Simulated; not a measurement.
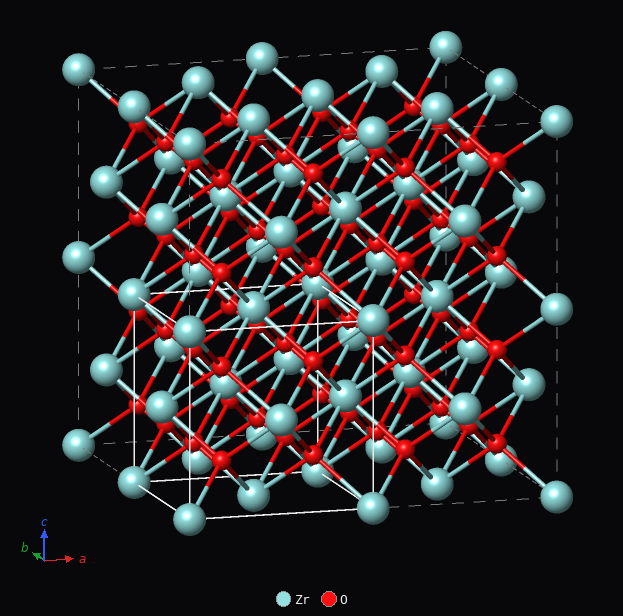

Structure drawing (ball-and-stick), viewed slightly off an axis. The solid frame is a single conventional unit cell within a 2×2×2 block. Cell: a = 5.116 Å, b = 5.116 Å, c = 5.116 Å, α = 90.00°, β = 90.00°, γ = 90.00°.

What can be read from this drawing?

Chemical formula ZrO2. Space group Fm-3m (No. 225), lattice face-centred cubic. It belongs to the family called fluorite (CaF₂ type). Atoms per cell: 12 (4 Zr, 8 O). Zr bonds to eight O in a cubic arrangement at about 2.2 Å. Around each O lie four Zr in a tetrahedral arrangement at about 2.2 Å. Some metal-metal contacts may not be counted. The bonds build a three-dimensional framework.

The structure comes from a structure listed in the Materials Project. Earlier steps of the study may have refined or changed the cell and positions. An electronic-structure calculation with the program was run on it.

A run of the PBE single point behind this (48 atoms in its input) took 6.9 s (wall time) on 4 threads of Arm Neoverse V2, with a peak memory of 1.5 GiB. The host was shared with other jobs. The program was a development build.
